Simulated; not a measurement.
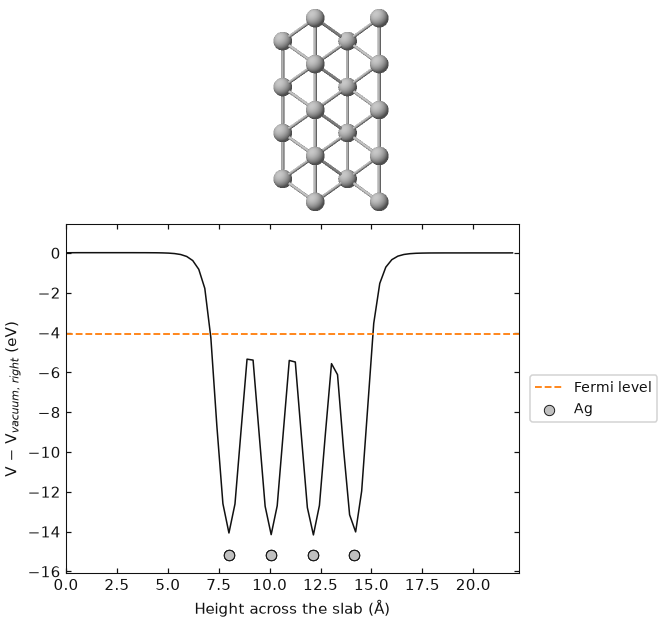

Plane-averaged electrostatic potential energy of an electron across the slab; circles at the bottom mark the heights of the atoms (positions after relaxation). The structure is drawn too.

The input:

```
crystal:
  lattice:
    - [5.8650143192, 0.0, 0.0]
    - [0.0, 5.8650143192, 0.0]
    - [0.0, 0.0, 22.2207870953]
  atoms:
    - { symbol: Ag, position: [0.25, 0.25, 0.3600232506] }
    - { symbol: Ag, position: [0.25, 0.75, 0.3600232506] }
    - { symbol: Ag, position: [0.75, 0.25, 0.3600232506] }
    - { symbol: Ag, position: [0.75, 0.75, 0.3600232506] }
    - { symbol: Ag, position: [0.5, 0.5, 0.4533410835] }
    - { symbol: Ag, position: [0.5, 0.0, 0.4533410835] }
    - { symbol: Ag, position: [0.0, 0.5, 0.4533410835] }
    - { symbol: Ag, position: [0.0, 0.0, 0.4533410835] }
    - { symbol: Ag, position: [0.75, 0.75, 0.5466589165] }
    - { symbol: Ag, position: [0.75, 0.25, 0.5466589165] }
    - { symbol: Ag, position: [0.25, 0.75, 0.5466589165] }
    - { symbol: Ag, position: [0.25, 0.25, 0.5466589165] }
    - { symbol: Ag, position: [0.0, 0.0, 0.6399767494] }
    - { symbol: Ag, position: [0.0, 0.5, 0.6399767494] }
    - { symbol: Ag, position: [0.5, 0.0, 0.6399767494] }
    - { symbol: Ag, position: [0.5, 0.5, 0.6399767494] }
basis:
  ecutwfc: 420
kpoints:
  mp_grid: { grid: [3, 3, 1] }
hamiltonian:
  xc: pbe
scf:
  occupations: { method: gaussian, width: 0.1 }
output:
  forces: true
  eigenvalues: true
  write_density: true
  write_potential: true
  elf: true
  volumetric_format: npy
relax:
  adjacent_minimum: "off"
  f_tol: 0.03
  max_steps: 70
  constraints: [{ sites: [0, 1, 2, 3, 4, 5, 6, 7] }]
efield:
  axis: 3
  dipole_correction: true
  ramp_width: 0.04
```

Run as:
```bash
dft run input.yaml --threads 4 --pin off --max-ram 10240MiB --backend cpu --events-out ev --progress --plain --runs-dir out
```

**Read off the work function of each face.**

The work function is 4.09 eV on the top face and 4.10 eV on the bottom face. The two vacuum levels nearly agree, so the slab has next to no dipole along its normal.

**How thick are slab and vacuum?**

The outermost atoms are 6.2 Å apart, which leaves 16.1 Å of vacuum in a cell 22.2 Å high.

A run of the PBE relaxation behind this (16 atoms in its input) took 20 s of wall time on 4 threads of Intel Xeon 6975P-C (Granite Rapids), with a peak memory of 1.9 GiB. The host was shared, so the time is rough. The program was a development build.
